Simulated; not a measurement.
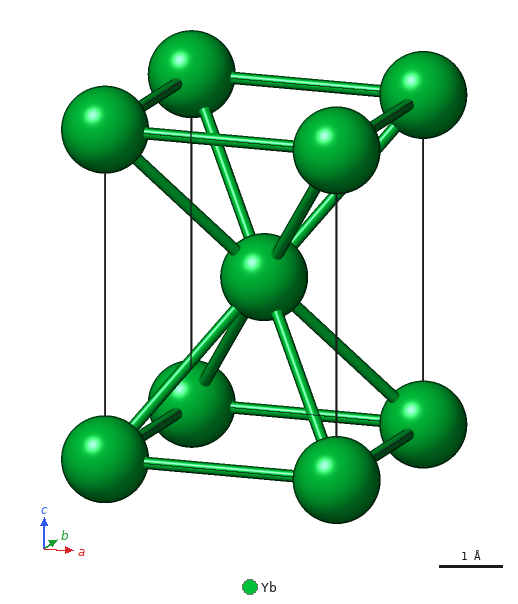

A ball-and-stick rendering, viewed slightly off an axis. The parallelepiped is the conventional unit cell.

The box has a = 3.969 Å, b = 3.969 Å, c = 5.449 Å, α = 90.00°, β = 90.00°, γ = 90.00°.

Bonds are drawn for Yb–Yb up to 4.38 Å (cut-off distances).

Question: How many atoms does the cell contain?

Answer: 2 (ytterbium), counting shared atoms by their share.

Question: What are the crystal system and the lattice centring?

Answer: Body-centred tetragonal.

Question: Name the space group.

Answer: I4/mmm (No. 139), with Yb on 2a.

Question: Describe the connectivity.

Answer: The bonds build a three-dimensional framework.

Provenance: a structure listed in the Materials Project. The cell was then strained or its atoms displaced on purpose. A calculation with the program used it as input.

Cost: the run behind this needed 18 s (wall time) on one thread (processor not recorded). The program was a development build.
